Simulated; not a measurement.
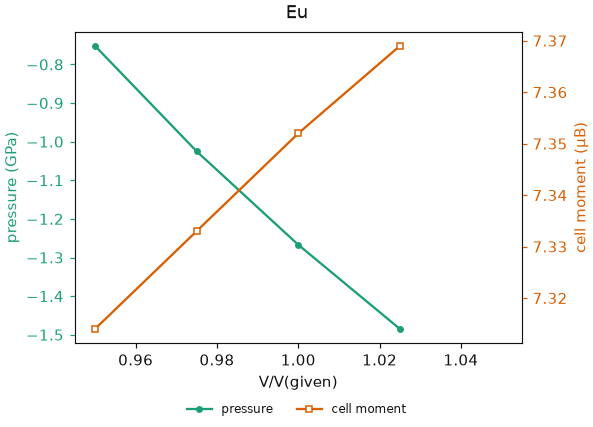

The figure shows the pressure and cell moment against V/V(given) for Eu, space group Im-3m (No. 229).

Starting cell:
```
CELL_PARAMETERS angstrom
-2.27550 2.27550 2.27550
2.27550 -2.27550 2.27550
2.27550 2.27550 -2.27550
ATOMIC_POSITIONS crystal
Eu 0.00000 0.00000 0.00000
```

Method: periodic Kohn-Sham DFT of a crystal at fixed atoms, scaled to the stated factor times the given cell; pressure positive in compression. Level: PBE, collinear spin. The state reached is ferromagnetic.

method frozen-core PAW; relativity scalar; k mesh 13×13×13; occupations Fermi–Dirac; smearing width 0.05 eV; wave cutoff 420 eV; PAW set soft_2.

V(given) is 47.13 Å³/atom.

The point at V/V(given) 1.050 is left out of the plot. What does the calculation give there?

```
V/V(given)  pressure (GPa)  cell moment (μB)
     1.050          -1.682             7.380
```

Note: no spin-orbit coupling on heavy atoms; open f shell, the state may not be the lowest; the volumes run don't bracket the minimum of the energy, so any equilibrium value is extrapolated.

Cost: 5 timed runs behind this took 6.4 to 12 s of wall time each (median 7.8 s), on one thread (processor not recorded). The program was a development build.
